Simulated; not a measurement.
System: Hf2Si.

```
CELL_PARAMETERS angstrom
6.52967 0.00000 0.00000
0.00000 6.52967 0.00000
0.00000 0.00000 5.14719
ATOMIC_POSITIONS crystal
Hf 0.15658 0.34342 0.00000
Hf 0.65658 0.84342 0.50000
Hf 0.34342 0.84342 0.00000
Hf 0.84342 0.34342 0.50000
Hf 0.34342 0.15658 0.50000
Hf 0.84342 0.65658 0.00000
Hf 0.65658 0.15658 0.00000
Hf 0.15658 0.65658 0.50000
Si 0.00000 0.00000 0.25000
Si 0.50000 0.50000 0.75000
Si 0.00000 0.00000 0.75000
Si 0.50000 0.50000 0.25000
```

Space group I4/mcm; a cell that goes back to a database of computed crystals (as listed there, or changed since), not necessarily the ambient phase.

The calculation used DFT r2SCAN+D3(BJ), scalar-relativistic, plane waves, PAW.

### What can the converged valence pseudo-density and electron localisation function tell about the bonding?

Si–Si (2.57 Å): ρ is about 0.37 e/Å³ halfway; the ELF peaks at about 0.70 between the atoms.

### Metal or insulator at this level of theory?

It is metallic or semimetallic at this level of theory: no gap opens.

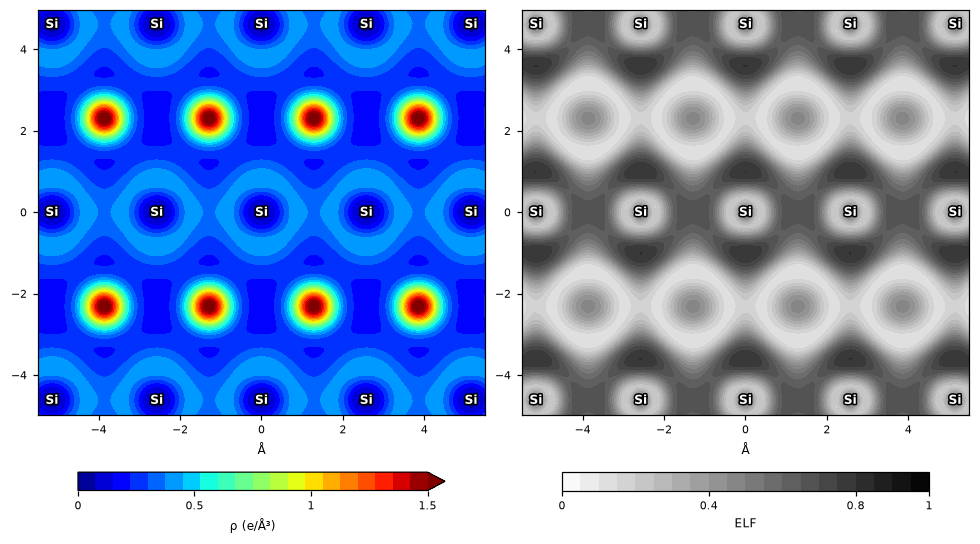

Computed valence pseudo-density and electron localisation function on the (110) plane of the conventional cell, in this order. Atoms just off the plane (Hf, 0.9 Å away) can leave unmarked features too.

Core electrons are frozen (PAW), and the valence fields are smoothed inside the atomic spheres.

Run time: the r2SCAN+D3(BJ) cell relaxation behind this (6 atoms in its input) needed 4.7 min of wall time on one thread of Intel Xeon Platinum 8488C (Sapphire Rapids), with a peak memory of 1.2 GiB. Launch command: `dft run input.yaml --threads 1 --pin off --max-ram 2560MiB --backend cpu --events-out ev --progress --plain --runs-dir out`. The host was shared, so the time is rough. The program was a development build.
